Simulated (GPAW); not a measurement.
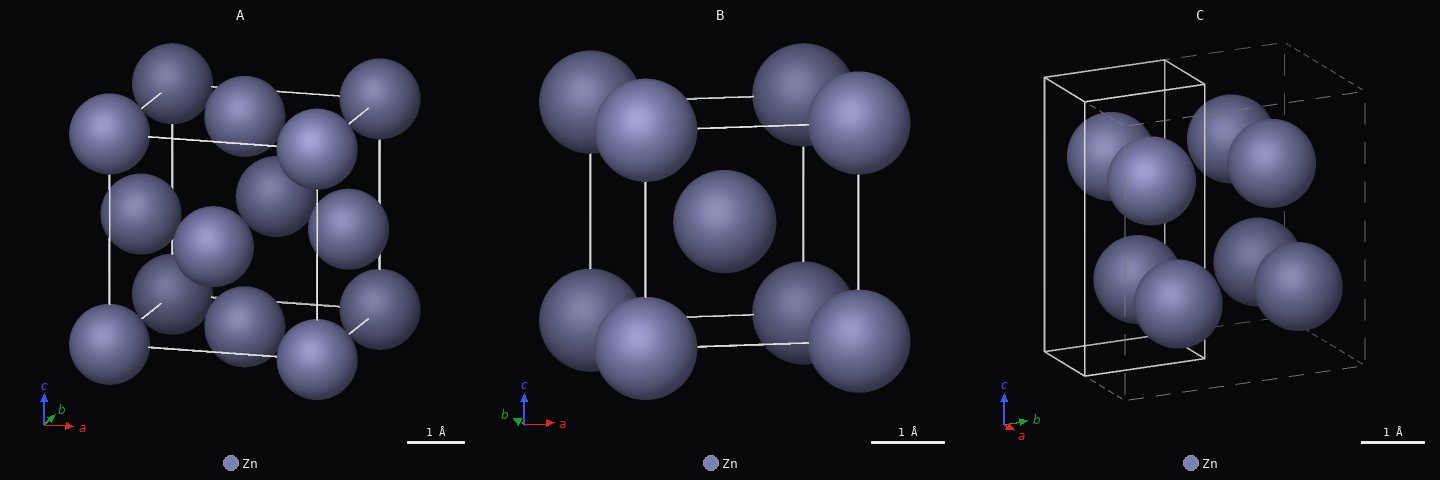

Three structures of Zn, each relaxed (cell and atoms) at zero pressure; conventional cells in solid outline, small ones repeated, each panel with its own scale. Alike in all runs: GPAW 26.7.0; functional PBEsol; potentials PAW data sets generated in the run's folder for this functional; cutoff 600 eV; occupations fermi-dirac, width 0.05 eV; no spin polarisation; no spin-orbit coupling.

### Name the structure in each panel.

A: face-centred cubic (Cu type), Fm-3m; B: body-centred cubic (W type), Im-3m; C: hexagonal close-packed (Mg type), P6₃/mmc.

### Rank them by energy, lowest first.

C, then A (+50 meV/atom) and B (+115 meV/atom), static energies at zero smearing.

### Collect the results in a table.

| panel | space group | E − E(lowest) (meV/atom) | volume (Å³/atom) |
| --- | --- | --- | --- |
| C | P6₃/mmc | 0 | 13.9 |
| A | Fm-3m | 50 | 14.1 |
| B | Im-3m | 115 | 14.2 |

The starts are database entries or structure types tried for this composition, and the most stable form need not be among them. Approximate functionals can misorder forms that lie within a few tens of meV/atom, as they do the rutile and anatase forms of TiO₂.

Caveat: the grids may change between steps.

Timing: 3 timed runs behind this (PBEsol cell relaxation) needed 28 s to 1.7 min of wall time each, on one thread of Arm Neoverse V1 or Arm Neoverse V2. The hosts were shared with other jobs, which can slow a run.
